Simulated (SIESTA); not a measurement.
# Energy of GePt along an even scaling of the cell

System: GePt (8 atoms in the cell).
Method: Kohn-Sham DFT of a periodic cell, LDA, PseudoDojo 0.4 standard, converted to PSML, no spin polarisation (SIESTA 5.4.2).

The 7 runs differ only in the geometry, by an even scaling of the cell at fixed fractional positions. The structure derives from an entry of the Crystallography Open Database.

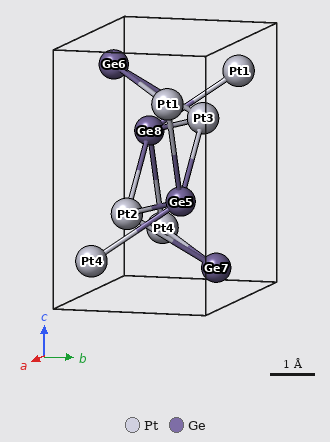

Figure 1. The structure of run 4 (ball-and-stick view of the cell of the calculation, seen slightly off an axis; atoms are numbered from 1 in the order of the input). An atom can appear more than once, as a periodic image.

### Input of run 4
```
SystemName                      GePt
SystemLabel                     GePt
NumberOfSpecies                 2
NumberOfAtoms                   8
%block ChemicalSpeciesLabel
  1  78 Pt
  2  32 Ge
%endblock ChemicalSpeciesLabel

LatticeConstant                 1.0 Ang
%block LatticeVectors
     5.7190000000     0.0000000000     0.0000000000
     0.0000000000     3.6970000000     0.0000000000
     0.0000000000     0.0000000000     6.0840000000
%endblock LatticeVectors
AtomicCoordinatesFormat         Fractional
%block AtomicCoordinatesAndAtomicSpecies
     0.0005000000     0.7500000000     0.8092000000  1  Pt
     0.4995000000     0.2500000000     0.3092000000  1  Pt
     0.5005000000     0.7500000000     0.6908000000  1  Pt
     0.9995000000     0.2500000000     0.1908000000  1  Pt
     0.8150000000     0.7500000000     0.4100000000  2  Ge
     0.6850000000     0.2500000000     0.9100000000  2  Ge
     0.3150000000     0.7500000000     0.0900000000  2  Ge
     0.1850000000     0.2500000000     0.5900000000  2  Ge
%endblock AtomicCoordinatesAndAtomicSpecies

%block kgrid.MonkhorstPack
    4   0   0  0.0
    0   5   0  0.0
    0   0   4  0.0
%endblock kgrid.MonkhorstPack
XC.Functional                   LDA
XC.Authors                      PW92
PAO.BasisSize                   DZP
PAO.EnergyShift                 0.003 Ry
Mesh.Cutoff                     800 Ry
OccupationFunction              FD
ElectronicTemperature           0.05 eV
MaxSCFIterations                120
SCF.MustConverge                false
SCF.Mixer.Method                Pulay
SCF.Mixer.Weight                0.25
SCF.Mixer.History               8
SCF.DM.Tolerance                5.0e-05
SCF.H.Tolerance                 1.0e-03 eV
WriteForces                     true
Charge.Mulliken                 end
%block PAO.Basis
  Pt 5
  n=5 0 2
    2.732 0.000
  n=6 0 2
    7.210 0.000
  n=5 1 2
    3.260 0.000
  n=6 1 1
    7.210
  n=5 2 2
    5.681 0.000
  Ge 4
  n=4 0 2
    5.960 0.000
  n=4 1 2
    8.098 0.000
  n=3 2 2
    3.189 0.000
  n=4 2 1
    8.098
%endblock PAO.Basis
```

Command:
```bash
siesta GePt.fdf > GePt.out 2>&1
```

Run 5 differs from it as follows:
```diff
-     5.7190000000     0.0000000000     0.0000000000
-     0.0000000000     3.6970000000     0.0000000000
-     0.0000000000     0.0000000000     6.0840000000
+     5.7568752760     0.0000000000     0.0000000000
+     0.0000000000     3.7214841572     0.0000000000
+     0.0000000000     0.0000000000     6.1242925650
```

### Results, with one run withheld

| run | volume per atom (Å³) | free energy per atom, from the lowest run given (meV) | pressure (GPa) |
| --- | --- | --- | --- |
| 1 | 15.115 | 42.60 | 14.24 |
| 2 | 15.436 | 19.18 | 9.20 |
| 3 | 15.758 | 5.35 | 4.69 |
| 4 | 16.079 | 0.00 | 0.73 |
| 5 | 16.401 | ? | ? |
| 6 | 16.723 | 11.03 | −5.92 |
| 7 | 17.044 | 25.77 | −8.70 |

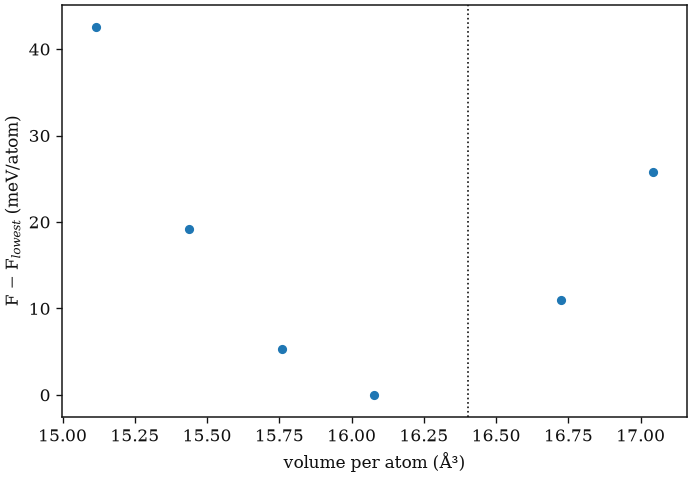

Figure 2. Free energy per atom of the runs given; the dotted line marks run 5.

What should run 5 give?

A cubic polynomial in V^(−2/3) (the Birch–Murnaghan form), fitted to the 6 runs given, misses them by at most 0.02 meV per atom. With x = V^(−2/3) − 0.15748 Å⁻², it reads F = 0.56425 + 1553.3 x + 8.5715e+05 x² + 2.9556e+06 x³ (meV per atom). At run 5 it gives 2.18 meV per atom, and the run itself gives 2.19. The slope of the fit gives a pressure −dF/dV of −2.81 GPa there, and the run prints −2.81 GPa. The fit has its minimum at 16.141 Å³ per atom, where V d²F/dV² gives 184 GPa. Cell shape and fractional positions are held, so this is the stiffness under even scaling; the relaxed bulk modulus wasn't computed.

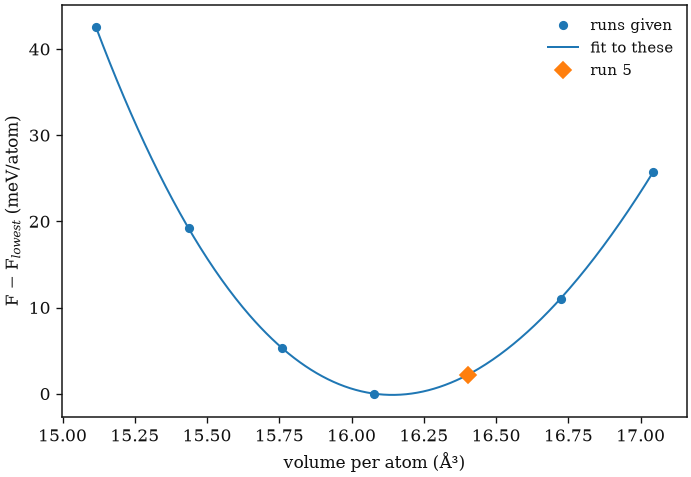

Figure 3. The fit and the withheld run.

### Some lines of the output (run 5)
```
[...]
outcell: Cell volume (Ang**3)        :    131.2076
stepf: Fermi-Dirac step function
siesta: Etot    =    -23920.063985
siesta: FreeEng =    -23920.090199
        iscf     Eharris(eV)        E_KS(eV)     FreeEng(eV)     dDmax    Ef(eV) dHmax(eV)
siesta: E_KS(eV) =           -23938.0518
siesta: E_KS - E_eggbox =    -23938.0518
siesta: Etot    =    -23938.051753
siesta: FreeEng =    -23938.067007
siesta:         Fermi =      -3.910425
siesta: Cell volume =        131.207580 Ang**3
    Orbital volume contribution        =           8.370600 eV
```

Notes: Points of doubt noted for this run: mulliken charges of long orbitals. Spin–orbit coupling is left out, which matters for Pt. With a small basis of atomic orbitals these values can differ much from converged plane-wave results.

Time and hardware: 7 timed runs behind this (LDA single point; inputs of 8 atoms) needed 2.7 to 3 min of wall time each (median 2.8 min), on one thread of Intel Xeon 6975P-C (Granite Rapids). The hosts were shared with other jobs.
